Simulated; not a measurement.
Consider Ti2Ag.

```cif
data_structure
_symmetry_space_group_name_H-M 'P 1'
_symmetry_Int_Tables_number 1
_cell_length_a 2.8982
_cell_length_b 2.8982
_cell_length_c 11.8551
_cell_angle_alpha 90.000
_cell_angle_beta 90.000
_cell_angle_gamma 90.000
_cell_volume 99.58
loop_
_atom_site_label
_atom_site_type_symbol
_atom_site_fract_x
_atom_site_fract_y
_atom_site_fract_z
_atom_site_occupancy
Ag1 Ag 0.00000 0.00000 0.00000 1
Ag2 Ag 0.50000 0.50000 0.50000 1
Ti1 Ti 0.50000 0.50000 0.17143 1
Ti2 Ti 0.00000 0.00000 0.67143 1
Ti3 Ti 0.00000 0.00000 0.32857 1
Ti4 Ti 0.50000 0.50000 0.82857 1
```

Space group I4/mmm; a cell that goes back to a database of computed crystals (as listed there, or changed since), not necessarily the ambient phase.

Level of theory: Kohn-Sham DFT of a periodic cell, PBEsol, built-in PAW.

**What will maps of the valence pseudo-density and electron localisation function show?**

Ti–Ti (2.77 Å): ρ is about 0.23 e/Å³ halfway; the ELF is about 0.20 at the midpoint (no shared electron pair shows on this line).
Ti–Ag (2.89 Å): the density is about 0.21 e/Å³ at the midpoint; the ELF is about 0.25 at the midpoint (no shared electron pair shows on this line).

**Metal or insulator at this level of theory?**

It is gapless in this calculation (a metal or semimetal).

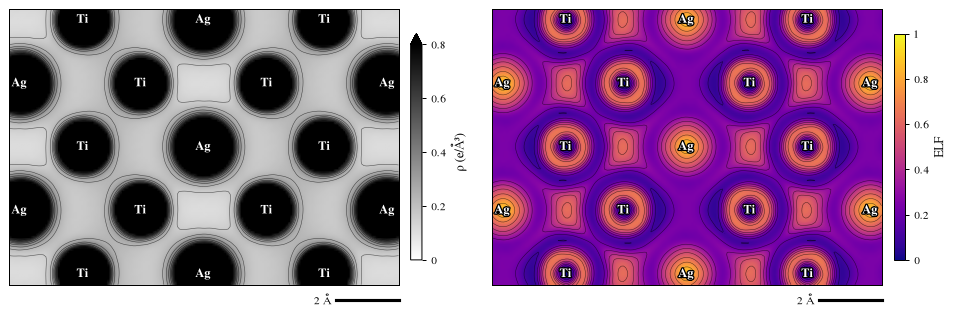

Computed valence pseudo-density and electron localisation function on the (110) plane of the conventional cell, in this order. 

In a PAW calculation such maps are meaningful between the atoms, not at the nuclei.

Time and hardware: the PBEsol cell relaxation behind this (3 atoms in its input) took 1.9 min on 2 threads of Intel Xeon at 2.5 GHz (Skylake/Cascade Lake), with a peak memory of 0.55 GiB. The command was `dft run input.yaml --threads 2 --pin off --max-ram 5632MiB --backend cpu --events-out ev --progress --plain --runs-dir out`. The host was shared with other jobs. The program was a development build.
